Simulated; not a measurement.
AlCu₃: several calculations on one system

## 1. Vibrations

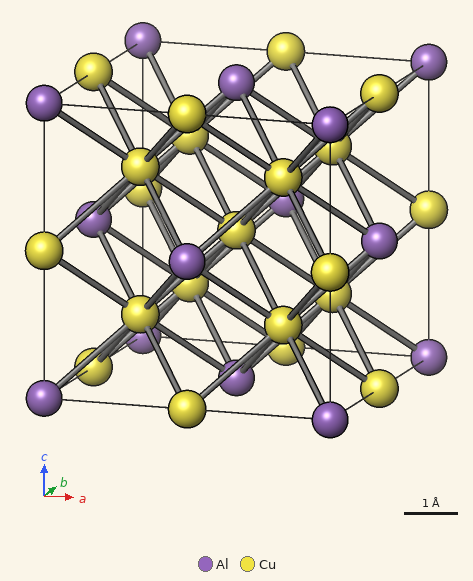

Normal modes of a crystal of AlCu$_{3}$, at the zone centre. The picture is a ball-and-stick view of the conventional cell (4 times the calculation's cell), seen slightly off an axis. Lengths and directions refer to the drawn axes.

The calculation used DFT PBEsol, scalar-relativistic, plane waves, PAW.

Input
```yaml
crystal:
  lattice:
    - [0.0, 2.8840620794, 2.8840620794]
    - [2.8840620794, 0.0, 2.8840620794]
    - [2.8840620794, 2.8840620794, 0.0]
  atoms:
    - { symbol: Al, position: [0.0, 0.0, 0.0] }
    - { symbol: Cu, position: [0.5, 0.5, 0.5] }
    - { symbol: Cu, position: [0.25, 0.25, 0.25] }
    - { symbol: Cu, position: [0.75, 0.75, 0.75] }
basis:
  ecutwfc: 420
kpoints:
  mp_grid: { grid: [12, 12, 12] }
hamiltonian:
  xc: pbesol
scf:
  occupations: { method: fermi_dirac, width: 0.15 }
output:
  eigenvalues: true
phonons:
  method: dfpt
  eigenvectors: true
```

Launched with:
```bash
dft run input.yaml --threads 1 --pin off --max-ram 3072MiB --backend cpu --events-out ev --progress --plain --runs-dir out
```

The frequencies depend somewhat on the k-mesh and the smearing.

Question: Give the spectrum at this point.

Answer: The calculation's cell holds 4 atoms, so there are 9 optical modes, in 3 levels. The optical modes span T₂g + 2T₁u. No level is unstable.

```tsv
level	symmetry	frequency (cm⁻¹)	activity
1	T₂g	162	Raman-active
2	T₁u	194	infrared-active
3	T₁u	298	infrared-active
```

In this calculation the crystal has no gap, so free carriers would screen its infrared response.

The displacement patterns (one member of each degenerate set):

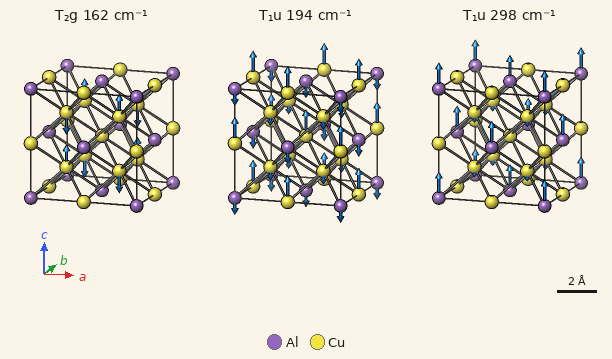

## 2. One mode

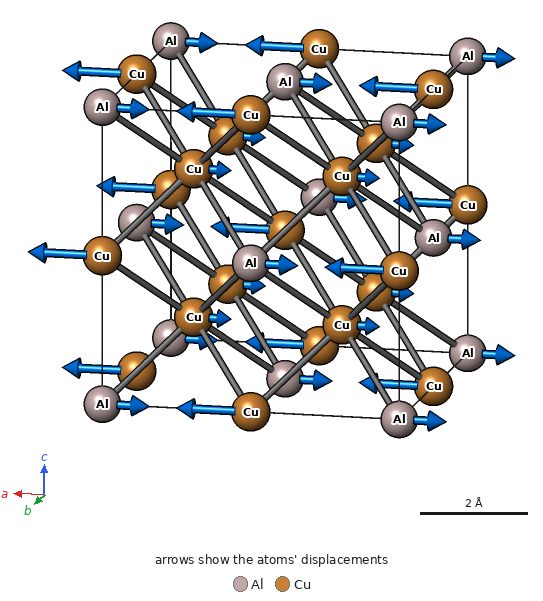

One vibrational mode of solid AlCu3 at the zone centre. The blue arrows give the relative displacements of the atoms. Style: ball-and-stick. Shown: the conventional cell (4 times the calculation's cell), from a free direction. Lengths and directions refer to the drawn axes.

The calculation used DFT LDA, scalar-relativistic, plane waves, PAW. Settings: plane-wave cutoff 420 eV; k-point mesh 12 × 12 × 12; occupations fermi dirac; smearing width 0.15 eV; no spin polarisation.

The frequencies depend somewhat on the k-mesh and the smearing.

What mode is this, and where does it lie in the spectrum?

Answer. This is the T₁u mode (triply degenerate; one member of the set is drawn) at 24.8 meV, optical level 2 of 3, counted from below, infrared-active by symmetry. The Cu (4b) sublattice moves against the Al and Cu (8c) sublattices, along a; the kinetic energy is shared as Cu 91 %, Al 9 %. In this calculation the crystal has no gap, so free carriers would screen its infrared response.

## 3. One mode

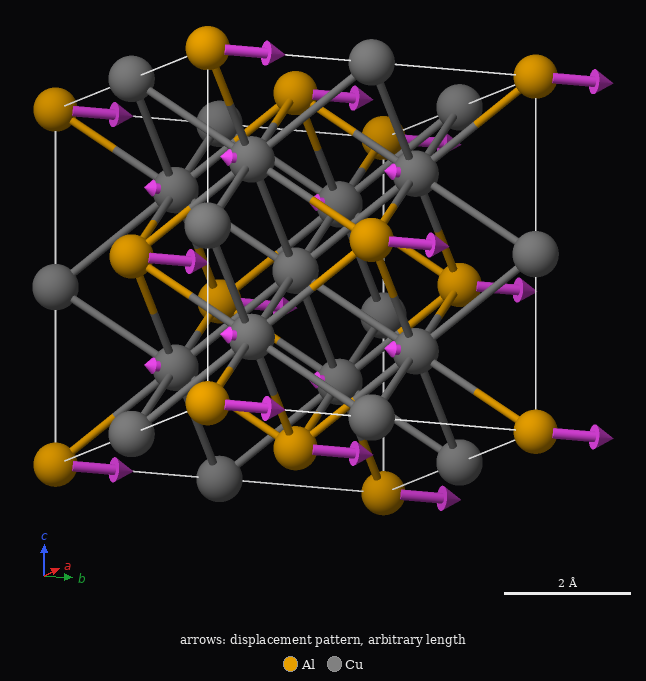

One vibrational mode of a crystal of AlCu₃ at the zone centre. Displacements are drawn as pink arrows; their common scale and sign are arbitrary. Style: ball-and-stick. Shown: the conventional cell (4 times the calculation's cell), from a free direction. Lengths and directions refer to the drawn axes.

Computed with DFT r2SCAN, scalar-relativistic, plane waves, PAW. Set-up: plane-wave cutoff 500 eV; k-point mesh 12 × 12 × 12; occupations fermi dirac; smearing width 0.15 eV; no spin polarisation.

The frequencies depend somewhat on the k-mesh and the smearing.

**Describe the mode and give its frequency.**

This is the T₁u mode (triply degenerate; one member of the set is drawn) at 301 cm⁻¹, the highest optical level, infrared-active by symmetry. The Cu (4b) atoms hardly move; the Al sublattice moves against the Cu (8c) sublattice, along b; the kinetic energy is shared as Al 79 %, Cu 21 %. In this calculation the crystal has no gap, so free carriers would screen its infrared response.

Wall time of the runs: PBEsol phonon run, 61 s; LDA phonon run, 61 s; r2SCAN phonon run, 6.6 min. They ran on one thread of Intel Xeon 6975P-C (Granite Rapids). The times give a sense of scale, and aren't a controlled comparison. The hosts were shared, and the program was a development build.
